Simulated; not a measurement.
System: BN, space group P-6m2 (No. 187).

Starting cell:
```
CELL_PARAMETERS angstrom
2.51000 0.00000 0.00000
-1.25500 2.17372 0.00000
0.00000 0.00000 6.69000
ATOMIC_POSITIONS crystal
B 0.00000 0.00000 0.50000
B 0.33333 0.66667 0.00000
N 0.00000 0.00000 0.00000
N 0.66667 0.33333 0.50000
```

Computed with an electronic-structure code: one atom of a crystal moved over a plane, all else fixed, by plane-wave density functional theory with PAW datasets, free energies less that of the undisturbed cell. Level: PBE with D3(BJ), no spin polarisation.

wave cutoff 420 eV; k mesh 12×12×4; occupations Gaussian; smearing width 0.05 eV; k shift (0, 0, 0) (mesh steps); start as given; moved atom 4; direction 1 (1, 0, 0) (Cartesian unit vector); direction 2 (0, 1, 0) (Cartesian unit vector).

Describe the result: the map of the energy change over displacement d2 and displacement d1. The grid: displacement d2 −0.2, −0.1, 0, 0.1, 0.2 Å; displacement d1 −0.2, −0.1, 0, 0.1, 0.2 Å.

At the origin the energy is lower than all eight neighbouring grid points, so a minimum lies at or close to the given structure. The energy change is least, 0.00 eV/cell, at displacement d2 of 0 Å and displacement d1 of 0 Å, and largest, 2.09 eV/cell, at displacement d2 of −0.2 Å and displacement d1 of −0.2 Å (and at equivalent points).

Energy change (eV/cell); rows displacement d1 (Å), columns displacement d2 (Å):
|  | −0.2 | −0.1 | 0 | 0.1 | 0.2 |
| --- | --- | --- | --- | --- | --- |
| −0.2 | 2.09 | 1.30 | 0.83 | 0.79 | 1.30 |
| −0.1 | 0.99 | 0.45 | 0.20 | 0.37 | 1.09 |
| 0 | 0.65 | 0.18 | 0.00 | 0.23 | 1.01 |
| 0.1 | 0.99 | 0.45 | 0.20 | 0.37 | 1.09 |
| 0.2 | 2.09 | 1.30 | 0.83 | 0.79 | 1.30 |

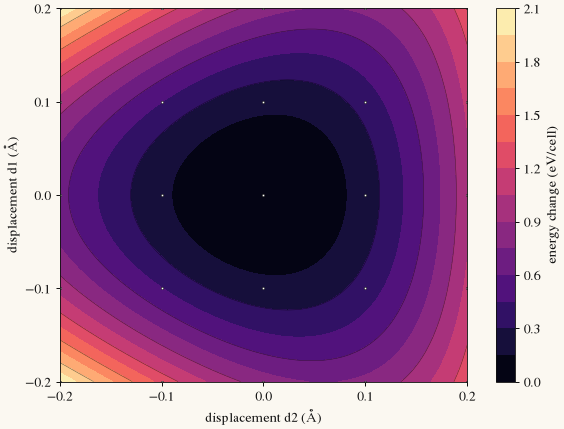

Caveats: reference crystal is not relaxed.

Run times: 15 of the runs behind this (PBE+D3(BJ) single point; inputs of 4 atoms) took 1.2 to 5.7 s of wall time each (median 3.9 s), on one thread (processor not recorded). The program was a development build.
